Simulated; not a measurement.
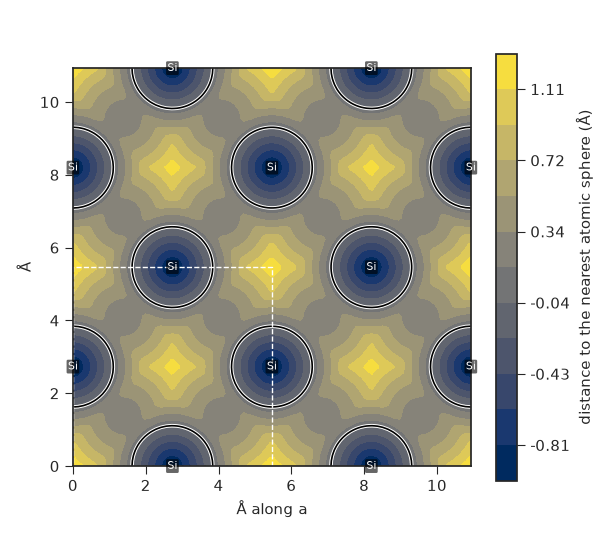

Map of the distance to the nearest atomic sphere in Si7Ge (P-43m, No. 215), computed on the section z = 0.500 (parallel to a and b; the dashed line is one cell). The black line marks the spheres' surfaces; positive values are empty space; unlabelled circles belong to atoms above or below the section.

Hard-sphere model; covalent radii (Cordero): Si 1.11 Å, Ge 1.20 Å.

The cell is taken from the input geometry of an electronic-structure calculation (not necessarily at equilibrium).

```
CELL_PARAMETERS angstrom
5.46540 0.00000 0.00000
0.00000 5.46540 0.00000
0.00000 0.00000 5.46540
ATOMIC_POSITIONS crystal
Si 0.25262 0.25262 0.25262
Si 0.00000 0.50000 0.50000
Si 0.50000 0.50000 0.00000
Si 0.50000 0.00000 0.50000
Si 0.74738 0.25262 0.74738
Si 0.74738 0.74738 0.25262
Si 0.25262 0.74738 0.74738
Ge 0.00000 0.00000 0.00000
```

**Where is the largest hole in this section, and how large is it?**

At 0.000, 0.000, 0.500 (fractional), where the distance reaches 1.26 Å; it is enclosed by 4 Si (then 4 Si + 2 Ge) in a tetrahedral arrangement. It is the largest hole of the crystal.

**How much of the crystal lies outside the spheres?**

About 71 % of the cell's volume, and 74 % of this section's area.

**What can pass through?**

The largest sphere that fits anywhere has a diameter of 2.53 Å; the largest that can travel through the crystal, about 2.2 Å.

Timing: the PBE single point behind this (16 atoms in its input) took 4.3 s of wall time on 4 threads (processor not recorded). Launch command: `dft run input.yaml --threads 4 --pin off --max-ram 5120MiB --backend cpu --events-out ev --progress --plain --runs-dir out`. The program was a development build.
